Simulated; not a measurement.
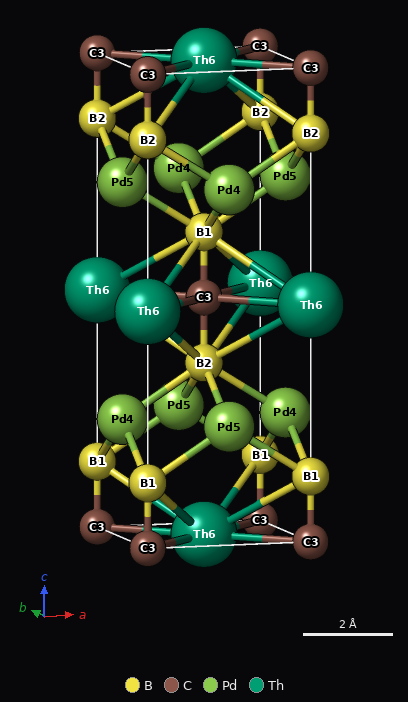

Figure 1. The input geometry (ball-and-stick view of the cell 2 times as large as that of the calculation, set on its symmetry axes, seen slightly off an axis; atoms are numbered from 1 in the order of the input).

**Density-of-states calculation of ThPd2B2C (part 1 of 3)**

- system: ThPd2B2C (I4/mmm, 6 atoms in the cell)
- method: DFT CAM-B3LYP, scalar-relativistic, plane waves, PAW, no spin polarisation

The structure derives from a Materials Project entry. Figures and captions count atoms from 1; the log counts them from 0 in places.

What the program printed
```
Warning: output.stress: scf.convergence.dr2_threshold = 1e-7 eV (the SCF's general default) is looser than the 6e-10 eV advised for a printed stress (1e-10 eV for each atom of the cell: 6). What an SCF threshold leaves in a stress goes as its square root, and in the free energy as the threshold itself, and one threshold admits the most on a small cell: of the crystals measured, under no hybrid functional and no lock of the moments, on runs that ended without the residual-converged pass, on stresses that held no estimate of that error, the worst erred by over 100 MPa in a component at 1e-7 eV an atom and by under 5 at 1e-10. Set scf.convergence.dr2_threshold to 6e-10 eV or tighter. The threshold is an SCF's pass mark: one that does not reach it within its budget of iterations ends unconverged, or closes short of it on a stop that the run arms, and scf.convergence.dr2_threshold's page says what that costs each kind of run
Warning: output.stress: scf.exx.energy_threshold = 1e-6 eV is looser than the 6e-8 eV advised for a stress under a hybrid functional (1e-8 eV for each atom of the cell: 6). Every SCF of the exchange loop can meet its threshold on dr2 while the loop round them stops early: no threshold on dr2 bounds what that leaves in the stress. Set scf.exx.energy_threshold to 6e-8 eV or tighter. The threshold is the loop's pass mark: a loop that does not reach it within its budget of cycles ends unconverged, and scf.exx.energy_threshold's page has the law
Th: projections on atomic orbitals take those of the free atom [Xe 4f14 5d10] 5f0 6s2 6p6 6d2 7s2, of charge +0.00 (hamiltonian.pseudopotentials.projection_atoms); the dataset's partial waves leave at most 9.8e-5 of an orbital's norm unspanned inside its sphere
scf.n_extra_bands = 15 over 29 filled bands (N_el = 58.0): the run solves 44 bands
Engine: dft, aarch64-unknown-linux-gnu
Pseudopotentials: kind: paw
Pseudopotential: B, paw, valence charge 3, recommended cutoff 420 eV (normal), B.paw
Pseudopotential: C, paw, valence charge 4, recommended cutoff 420 eV (normal), C.paw
Pseudopotential: Pd, paw, valence charge 18, recommended cutoff 420 eV (normal), Pd.paw
Pseudopotential: Th, paw, valence charge 12, recommended cutoff 420 eV (normal), Th.paw
Functional definition: CAM-B3LYP
  parameter alpha = 0.19
  parameter beta = 0.46
  parameter omega = 0.33/bohr
  parameter ac = 0.81
  exchange = (1 - alpha - beta)*b88_x + beta*b88_x_sr(omega) + alpha*exact_x + beta*exact_x_lr(omega)
  correlation = (1 - ac)*vwn5_c + ac*lyp_c
Crystal: 6 atoms, lattice volume = 79.824 Å³
Basis set: ecut = 420 eV, 1567 PW (Γ), exchange–correlation on 90×90×90 points (8 copies of the dense FFT grid, shifted against one another)
Bands: 44, of which v1, the nominal top of the filled ones, is band 29 counted from 1 (28 counted from 0)
Symmetry: 16 space group operations
Space group: I4/mmm (ITA 139), of the structure as read, at distance tolerance 4.3e-5 Å
k-points: 30 of 216
Non-local potential: B, projectors of the file, l = 0: 2, l = 1: 2, l = 2: 1
Non-local potential: C, projectors of the file, l = 0: 2, l = 1: 2, l = 2: 1
Non-local potential: Pd, projectors of the file, l = 0: 2, l = 1: 2, l = 2: 2, l = 3: 1
Non-local potential: Th, projectors of the file, l = 0: 3, l = 1: 2, l = 2: 2, l = 3: 3
PAW form: soft (Blöchl's): semilocal exchange-correlation on the pseudo side does not see the compensation charge
PAW frozen core: B, regenerated for the run's functional, and the local potential with it (the file was generated under x = pbe(κ = 0.804, μ = 0.2195149727645171), c = pbe(β = 0.06672455060314922))
PAW frozen core: C, regenerated for the run's functional, and the local potential with it (the file was generated under x = pbe(κ = 0.804, μ = 0.2195149727645171), c = pbe(β = 0.06672455060314922))
PAW frozen core: Pd, regenerated for the run's functional, and the local potential with it (the file was generated under x = pbe(κ = 0.804, μ = 0.2195149727645171), c = pbe(β = 0.06672455060314922))
PAW frozen core: Th, regenerated for the run's functional, and the local potential with it (the file was generated under x = pbe(κ = 0.804, μ = 0.2195149727645171), c = pbe(β = 0.06672455060314922))
PAW one-centre angular grid: B, 110 points (default); XC on 64 Gauss nodes
PAW one-centre angular grid: C, 110 points (default); XC on 64 Gauss nodes
PAW one-centre angular grid: Pd, 590 points (default); XC on 64 Gauss nodes
PAW one-centre angular grid: Th, 590 points (default); XC on 64 Gauss nodes
Initial density: superposition of atomic densities (neutral atoms: chi_scale 0, normalization atom), corrected by the library's trained network
Initial wavefunctions: pseudopotential atomic-orbital guess
Functional: x = b88, c = 0.19 vwn5 + 0.81 lyp, warm-up for x = b88 + 0.19 (exact − b88) at short range (ω = 0.6236096211265042 Å⁻¹) + 0.65 (exact − b88) at long range (ω = 0.6236096211265042 Å⁻¹), c = 0.19 vwn5 + 0.81 lyp
SCF iter   1: F=—  HF=-27855.142429 eV  |F-HF|=—  |Δ(HF+E_count)|=         —  Δρ=1.71e-2  dr2=3.21e-1  ethr=1.77e-3  ⟨swp⟩=5.3  Hψ=5572  notcnv=0
preconditioner: auto → Kerker (q_TF=auto, 2.587 Å⁻¹)  [metal: Δε(μ)=0.013 eV  Ē_g=9.956 eV  σ=0.050 eV  W_gap=0.14  n_scr=32 (ndim 8)  ℏωp=26.3 eV  f_vac=0.000  D(μ)=4.82/eV (n_scr^D=44)]
SCF iter   2: F=—  HF=-27855.091731 eV  |F-HF|=—  |Δ(HF+E_count)|=   5.07e-2  Δρ=7.61e-3  dr2=6.45e-2  ethr=5.53e-4  ⟨swp⟩=2.0  Hψ=2640  notcnv=0
iter 3 solved again at ethr=3.87e-6 eV; its pass at ethr=1.11e-4 eV (dr2=2.24e-3 eV) is discarded
SCF iter   3: F=—  HF=-27855.081206 eV  |F-HF|=—  |Δ(HF+E_count)|=   1.05e-2  Δρ=1.68e-3  dr2=2.26e-3  ethr=3.87e-6  ⟨swp⟩=2.6  Hψ=5340  notcnv=0
SCF iter   4: F=—  HF=-27855.081335 eV  |F-HF|=—  |Δ(HF+E_count)|=   1.29e-4  Δρ=4.90e-4  dr2=2.31e-4  ethr=3.87e-6  ⟨swp⟩=3.0  Hψ=2293  notcnv=0
SCF iter   5: F=—  HF=-27855.081421 eV  |F-HF|=—  |Δ(HF+E_count)|=   8.57e-5  Δρ=1.13e-4  dr2=9.73e-6  ethr=3.99e-7  ⟨swp⟩=3.7  Hψ=2740  notcnv=0
SCF iter   6: F=—  HF=-27855.081425 eV  |F-HF|=—  |Δ(HF+E_count)|=   3.58e-6  Δρ=3.19e-5  dr2=8.16e-7  ethr=1.68e-8  ⟨swp⟩=3.1  Hψ=2728  notcnv=0
SCF iter   7: F=—  HF=-27855.081425 eV  |F-HF|=—  |Δ(HF+E_count)|=   1.17e-7  Δρ=7.88e-6  dr2=4.46e-8  ethr=1.41e-9  ⟨swp⟩=3.0  Hψ=2440  notcnv=0
SCF iter   8: F=—  HF=-27855.081425 eV  |F-HF|=—  |Δ(HF+E_count)|=   2.99e-8  Δρ=1.70e-6  dr2=2.19e-9  ethr=7.68e-11  ⟨swp⟩=4.0  Hψ=2942  notcnv=0
SCF iter   9: F=-27855.081425 eV  HF=-27855.081425 eV  |F-HF|=5.82e-11  |Δ(HF+E_count)|=   1.13e-9  Δρ=3.30e-7  dr2=1.16e-10  ethr=3.78e-12  ⟨swp⟩=3.4  Hψ=2752  notcnv=0
SCF 1 converged in 9 iterations: F = -27855.081425 eV  dr2 = 1.16e-10
  greatest PAW one-centre occupation: 0.998 electrons in one spin orbital (limit 2), on the Pd atom at site 4 (counted from 0), in its partial waves of l = 0
Initial density: handed on by an earlier stage of this run
Initial wavefunctions: those handed on with the density
Functional: x = b88 + 0.19 (exact − b88) at short range (ω = 0.6236096211265042 Å⁻¹) + 0.65 (exact − b88) at long range (ω = 0.6236096211265042 Å⁻¹), c = 0.19 vwn5 + 0.81 lyp
Exchange kernel: α = 0.1900 at short range, 0.6500 at long range (ω = 0.6236 Å⁻¹), several ranges, Wigner–Seitz truncation, v(0) = 14663.8802 eV·Å³, q-mesh 6×6×6, nearest image of the exchange supercell L = 23.09 Å, pair-density grid 25×25×40, without the augmentation charges, whose exchange is taken in its separable form by FFT convolution over the k-point mesh (the finest that the files' search goes to), smooth part of the exact exchange by density-matrix convolution
Frozen-core exchange: fock
iter 1 solved again at ethr=9.46e-4 eV; its pass at ethr=1.00e-1 eV (dr2=5.49e-1 eV) is discarded
SCF iter   1: F=—  HF=-27818.199294 eV  |F-HF|=—  |Δ(HF+E_count)|=         —  Δρ=1.59e-2  dr2=7.26e-1  ethr=9.46e-4  ⟨swp⟩=4.4  Hψ=6024  notcnv=0
preconditioner: auto → none  [insulator: Δε(μ)=0.205 eV  Ē_g=15.433 eV  σ=0.050 eV  W_gap=0.83  n_scr=32 (ndim 8)  ℏωp=26.3 eV  f_vac=0.000  D(μ)=0.84/eV (n_scr^D=2)]
SCF iter   2: F=—  HF=-27818.162638 eV  |F-HF|=—  |Δ(HF+E_count)|=   3.67e-2  Δρ=2.00e-2  dr2=7.58e-1  ethr=9.46e-4  ⟨swp⟩=4.4  Hψ=3967  notcnv=0
SCF iter   3: F=—  HF=-27818.034791 eV  |F-HF|=—  |Δ(HF+E_count)|=   1.28e-1  Δρ=3.80e-3  dr2=1.03e-1  ethr=9.46e-4  ⟨swp⟩=3.8  Hψ=3183  notcnv=0
SCF iter   4: F=—  HF=-27818.030279 eV  |F-HF|=—  |Δ(HF+E_count)|=   4.51e-3  Δρ=1.17e-3  dr2=8.16e-2  ethr=2.15e-5  ⟨swp⟩=3.0  Hψ=3172  notcnv=0
SCF iter   5: F=—  HF=-27818.030099 eV  |F-HF|=—  |Δ(HF+E_count)|=   1.81e-4  Δρ=4.10e-4  dr2=7.96e-2  ethr=1.02e-6  ⟨swp⟩=3.2  Hψ=2627  notcnv=0
SCF iter   6: F=—  HF=-27818.030092 eV  |F-HF|=—  |Δ(HF+E_count)|=   6.71e-6  Δρ=1.03e-4  dr2=2.94e-6  ethr=7.42e-8  ⟨swp⟩=3.0  Hψ=2613  notcnv=0
SCF iter   7: F=—  HF=-27818.030092 eV  |F-HF|=—  |Δ(HF+E_count)|=   1.51e-7  Δρ=1.71e-5  dr2=2.07e-7  ethr=5.07e-9  ⟨swp⟩=3.6  Hψ=3161  notcnv=0
SCF iter   8: F=-27818.030092 eV  HF=-27818.030092 eV  |F-HF|=9.43e-9  |Δ(HF+E_count)|=   5.66e-8  Δρ=4.87e-6  dr2=1.00e-8  ethr=3.58e-10  ⟨swp⟩=3.3  Hψ=3273  notcnv=0
SCF 2 converged in 8 iterations: F = -27818.030092 eV  dr2 = 1.00e-8
  Residual-converged pass: ⟨swp⟩=3.0  Hψ=2613  notcnv=0  max |occ|·‖R‖ = 6.5e-6 eV (tolerance 6.7e-6 eV)  dr2=1.01e-8  dr2_onsite=1.54e-9  max |Δocc| = 9.4e-11
  greatest PAW one-centre occupation: 1.000 electrons in one spin orbital (limit 2), on the Pd atom at site 4 (counted from 0), in its partial waves of l = 0
hybrid outer 1: dexx = +8.303e-2 eV, tail = 5.54e-2 eV
Exchange kernel: α = 0.1900 at short range, 0.6500 at long range (ω = 0.6236 Å⁻¹), several ranges, Wigner–Seitz truncation, v(0) = 14663.8802 eV·Å³, q-mesh 6×6×6, nearest image of the exchange supercell L = 23.09 Å, pair-density grid 25×25×40, without the augmentation charges, whose exchange is taken in its separable form by FFT convolution over the k-point mesh (the finest that the files' search goes to), smooth part of the exact exchange by density-matrix convolution
Frozen-core exchange: fock
SCF iter   1: F=—  HF=-27818.133251 eV  |F-HF|=—  |Δ(HF+E_count)|=         —  Δρ=2.31e-3  dr2=2.24e-2  ethr=4.78e-4  ⟨swp⟩=3.2  Hψ=2721  notcnv=0
preconditioner: auto → Kerker (q_TF=auto, 2.587 Å⁻¹)  [metal: Δε(μ)=0.041 eV  Ē_g=15.008 eV  σ=0.050 eV  W_gap=0.42  n_scr=32 (ndim 8)  ℏωp=26.3 eV  f_vac=0.000  D(μ)=1.42/eV (n_scr^D=10)]
SCF iter   2: F=—  HF=-27818.130895 eV  |F-HF|=—  |Δ(HF+E_count)|=   2.36e-3  Δρ=4.02e-4  dr2=1.09e-2  ethr=1.59e-5  ⟨swp⟩=3.0  Hψ=3008  notcnv=0
preconditioner: auto → none  [insulator: Δε(μ)=0.072 eV  Ē_g=14.947 eV  σ=0.050 eV  W_gap=0.51  n_scr=32 (ndim 8)  ℏωp=26.3 eV  f_vac=0.000  D(μ)=1.04/eV (n_scr^D=2)]
SCF iter   3: F=—  HF=-27818.130866 eV  |F-HF|=—  |Δ(HF+E_count)|=   2.83e-5  Δρ=7.53e-5  dr2=1.10e-2  ethr=2.49e-7  ⟨swp⟩=3.1  Hψ=2744  notcnv=0
SCF iter   4: F=—  HF=-27818.130866 eV  |F-HF|=—  |Δ(HF+E_count)|=   6.40e-7  Δρ=2.75e-5  dr2=3.54e-7  ethr=5.36e-9  ⟨swp⟩=3.5  Hψ=3193  notcnv=0
SCF iter   5: F=—  HF=-27818.130866 eV  |F-HF|=—  |Δ(HF+E_count)|=   5.40e-9  Δρ=1.13e-5  dr2=1.73e-7  ethr=6.11e-10  ⟨swp⟩=3.2  Hψ=3114  notcnv=0
SCF iter   6: F=—  HF=-27818.130866 eV  |F-HF|=—  |Δ(HF+E_count)|=   5.81e-8  Δρ=1.96e-6  dr2=2.25e-9  ethr=2.98e-10  ⟨swp⟩=3.1  Hψ=2588  notcnv=0
SCF iter   7: F=-27818.130866 eV  HF=-27818.130866 eV  |F-HF|=3.64e-11  |Δ(HF+E_count)|=  3.13e-10  Δρ=3.97e-7  dr2=7.50e-11  ethr=3.88e-12  ⟨swp⟩=4.1  Hψ=3381  notcnv=0
SCF 3 converged in 7 iterations: F = -27818.130866 eV  dr2 = 7.50e-11
  Residual-converged pass: ⟨swp⟩=3.1  Hψ=3011  notcnv=0  max |occ|·‖R‖ = 2.7e-7 eV (tolerance 2.7e-7 eV)  dr2=8.07e-11  dr2_onsite=1.10e-11  max |Δocc| = 6.0e-13
hybrid outer 2: dexx = +6.761e-3 eV, tail = 1.09e-2 eV, Δε = 3.76e-1 eV (about 2.44e-1 eV left of the loop's levels), ΔF = 1.07e-1 eV/Å (tail 3.49e-1)
Exchange kernel: α = 0.1900 at short range, 0.6500 at long range (ω = 0.6236 Å⁻¹), several ranges, Wigner–Seitz truncation, v(0) = 14663.8802 eV·Å³, q-mesh 6×6×6, nearest image of the exchange supercell L = 23.09 Å, pair-density grid 25×25×40, without the augmentation charges, whose exchange is taken in its separable form by FFT convolution over the k-point mesh (the finest that the files' search goes to), smooth part of the exact exchange by density-matrix convolution
Frozen-core exchange: fock
```

The CAM-B3LYP single point behind this (6 atoms in its input) took 90 s of wall time on 8 threads of Arm Neoverse V1, with a peak memory of 5 GiB. Command: `dft run input.yaml --threads 8 --pin off --max-ram 12288MiB --backend cpu --events-out ev --progress --plain --runs-dir out`. The host was shared, and the program was a development build.
